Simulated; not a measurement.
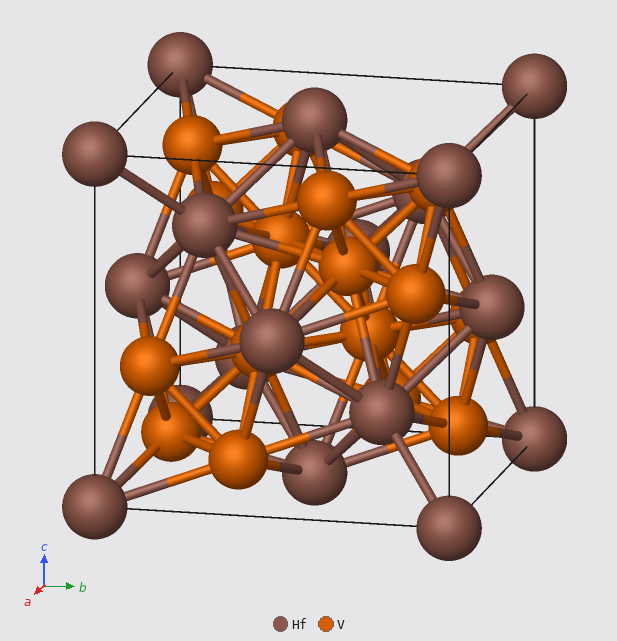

Ball-and-stick drawing of the structure, looking slightly off an axis. One conventional unit cell is outlined, and atoms on its boundary appear in each equivalent place.

The material is HfV2. It is face-centred cubic, space group Fd-3m (No. 227). It belongs to the family called cubic Laves phase (C15, MgCu₂ type). The cell holds 24 atoms (8 Hf, 16 V), Z = 8. Hf is linked to twelve V and four Hf. The V atoms are each bonded to six Hf and six V. The bonds build a three-dimensional framework.

Starting structure: a structure based on an entry of the Crystallography Open Database. The cell was then strained or its atoms displaced on purpose. It was run through an electronic-structure code as a DFT input.

At this level of theory the run's own cell isn't at rest (stretched, at -7 GPa), so its distances can differ from those at equilibrium, the more so the softer the solid.

Time and hardware: the r2SCAN single point behind this (6 atoms in its input) needed 3.3 min of wall time on one thread of Arm Neoverse V2, with a peak memory of 1.4 GiB. The host was shared with other jobs. The program was a development build.
